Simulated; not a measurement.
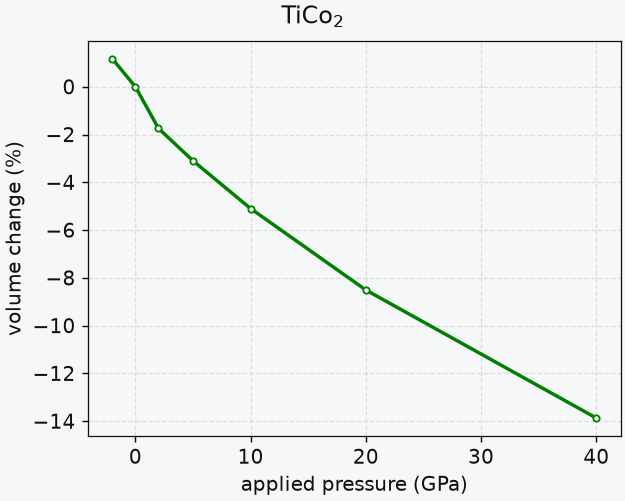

The picture above shows the volume change against applied pressure for TiCo₂, space group Fd-3m (No. 227).

Starting cell:
```
CELL_PARAMETERS angstrom
0.00000 3.32870 3.32870
3.32870 0.00000 3.32870
3.32870 3.32870 0.00000
ATOMIC_POSITIONS crystal
Ti 0.50000 0.50000 0.50000
Ti 0.75000 0.75000 0.75000
Co 0.12500 0.12500 0.12500
Co 0.62500 0.12500 0.12500
Co 0.12500 0.12500 0.62500
Co 0.12500 0.62500 0.12500
```

Method: volume, enthalpy and cell of a crystal along a series of hydrostatic pressures at zero temperature, keeping its symmetry; changes are against the given cell; the k mesh follows the cell and the gap; plane waves with PAW datasets, Γ-centred k mesh; energies extrapolated to zero smearing. Level: PBE, collinear spin.

wave cutoff 420 eV; occupations Gaussian; k mesh at zero pressure 10×10×10; smearing width at zero pressure 0.1 eV.

From this curve and the settings, what does the calculation give for the change of a, cell moment and enthalpy change at the same points?

The change of a falls from 0.39 % at applied pressure −2 GPa to −4.86 % at 40 GPa. The cell moment falls from 2.17 μB at applied pressure −2 GPa to 0.00 μB at 40 GPa; the moment is lost at 5 GPa, 10 GPa, 20 GPa and 40 GPa. The enthalpy change rises from −0.15 eV/atom at applied pressure −2 GPa to 2.82 eV/atom at 40 GPa.

| applied pressure (GPa) | change of a (%) | cell moment (μB) | enthalpy change (eV/atom) |
| --- | --- | --- | --- |
| −2 | 0.39 | 2.17 | −0.15 |
| 0 | 0.00 | 2.02 | 0.00 |
| 2 | −0.58 | 0.43 | 0.15 |
| 5 | −1.04 | 0.00 | 0.38 |
| 10 | −1.73 | 0.00 | 0.74 |
| 20 | −2.92 | 0.00 | 1.46 |
| 40 | −4.86 | 0.00 | 2.82 |

Keep in mind: starting moments lost.

Time and hardware: 7 timed runs behind this (inputs of 6 atoms) needed 2.1 to 4.4 min of wall time each (median 2.5 min), on one thread of Arm Neoverse V2 or Intel Xeon Platinum 8175M (Skylake/Cascade Lake). Of these: PBE cell relaxation, 2.7 min. Launch command: `dft run input.yaml --threads 1 --pin off --max-ram 2560MiB --backend cpu --events-out ev --progress --plain --runs-dir out`. The hosts were shared, so the times are rough. The program was a development build.
